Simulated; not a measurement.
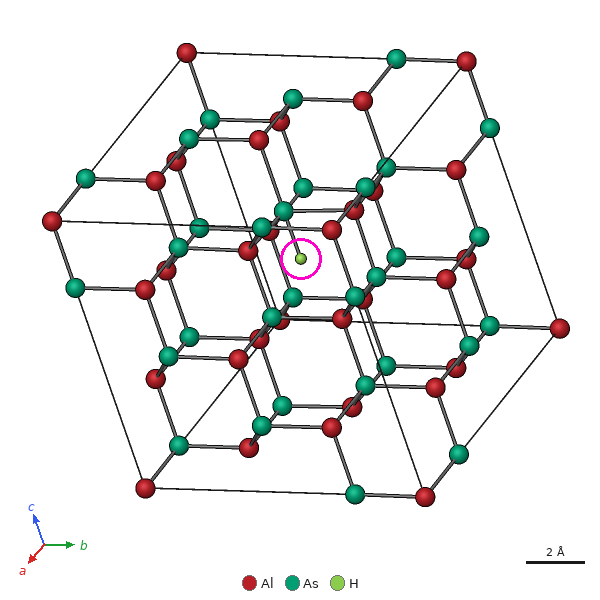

Structure drawing (ball-and-stick), viewed from a general direction. The parallelepiped is the supercell. The host is AlAs, in a cell of 32 sites, and the cell is neutral. A ring marks the defect's site.

### How does this supercell depart from the perfect host?

An interstitial hydrogen atom. It is bonded to one As at about 1.8 Å.

Electronic-structure method: unnamed code, DFT PBE, scalar-relativistic, plane waves, PAW. Parameters: an energy cutoff of 420 eV, a 2×2×2 grid in reciprocal space, Gaussian smearing of 0.01 eV, collinear spins.

### Is there a net spin in the supercell?

Yes, a net moment of 1.0 μB per cell in this solution.

The atoms were relaxed in the host's cell with DFT PBE, scalar-relativistic, plane waves, PAW.

The PBE relaxation behind this (33 atoms in its input) took 7.2 min of wall time on 4 threads of AMD EPYC 7B13 (Zen 3), with a peak memory of 3 GiB. The machine was shared with other jobs. The program was a development build.
